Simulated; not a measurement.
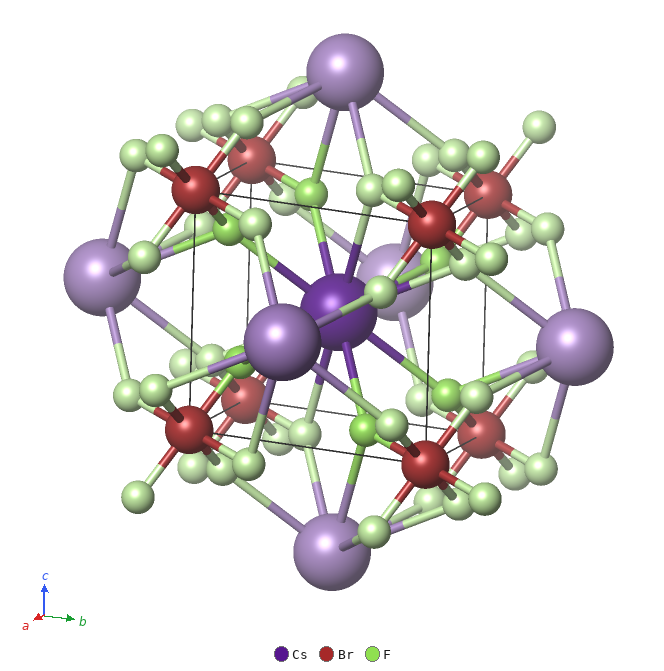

An orthographic ball-and-stick view of the structure, slightly off an axis. The box is the simulation cell; atoms on or close to its faces, edges and corners are drawn wherever they repeat. Atoms of adjacent cells appear where they bond to atoms in the box, in fainter colours.

Input
```yaml
crystal:
  lattice:
    - [3.944060084, 2.2771041512, 2.6691310161]
    - [-3.944060084, 2.2771041512, 2.6691310161]
    - [0.0, -4.5542083024, 2.6691310161]
  atoms:
    - { symbol: Cs, position: [0.5, 0.5, 0.5] }
    - { symbol: Br, position: [0.0, 0.0, 0.0] }
    - { symbol: F, position: [0.0763271647, 0.8096423916, 0.700865308] }
    - { symbol: F, position: [0.700865308, 0.0763271647, 0.8096423916] }
    - { symbol: F, position: [0.8096423916, 0.700865308, 0.0763271647] }
    - { symbol: F, position: [0.9236728353, 0.1903576084, 0.299134692] }
    - { symbol: F, position: [0.299134692, 0.9236728353, 0.1903576084] }
    - { symbol: F, position: [0.1903576084, 0.299134692, 0.9236728353] }
basis:
  ecutwfc: 500
kpoints:
  mp_grid: { grid: [6, 6, 6] }
  band_path:
    path:
      - [[0.0, 0.0, 0.0], [0.5, 0.0, 0.0], [0.5, -0.5, 0.5], [0.39565995, -0.60434005, 0.39565995]]
      - [[0.39565995, 0.39565995, 0.39565995], [0.0, 0.0, 0.0], [0.5, -0.5, 0.0]]
    npoints: 14
hamiltonian:
  xc: r2scan
scf:
  occupations: { method: gaussian, width: 0.02 }
  n_extra_bands: 20
output:
  forces: true
  stress: true
  eigenvalues: true
  populations: true
  dos: { projected: true, de: 0.02, nscf_kmesh: { grid: [9, 9, 9] } }
  bader: true
  write_density: true
  write_potential: true
  elf: true
  volumetric_format: npy
```
Run as:
```sh
dft run input.yaml --threads 2 --pin off --max-ram 5120MiB --backend cpu --events-out ev --progress --plain --runs-dir out
```

Setup: DFT r2SCAN, scalar-relativistic, plane waves, PAW; a 500 eV plane-wave basis, Brillouin-zone sampling on a 6×6×6 mesh, Gaussian smearing of 0.02 eV, no spin polarisation.

Q: What charge does Bader's analysis assign to each element?

A: Cs +0.96 e; Br +2.42 e; F -0.56 e.

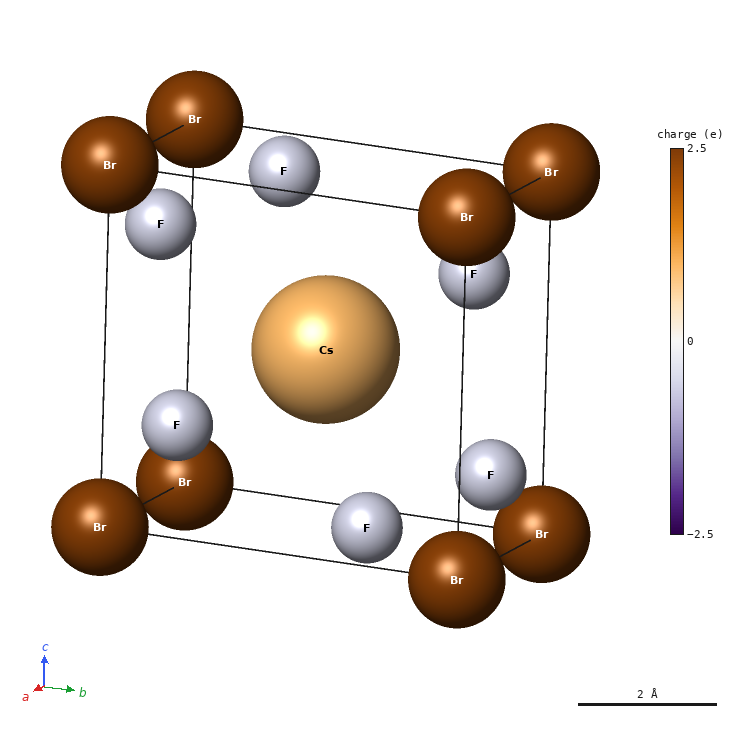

The atoms coloured by those charges.

Origin of the cell: a structure as deposited in the Crystallography Open Database. Earlier steps of the study, as a rule a relaxation of our own, may have changed the cell and positions, so they can lie some per cent off the listed ones. It was run through an electronic-structure code as a DFT input.

Cost: a run of the r2SCAN single point behind this (8 atoms in its input) needed 91 s on 2 threads of Arm Neoverse V1, with a peak memory of 1 GiB. The host was shared, and the program was a development build.
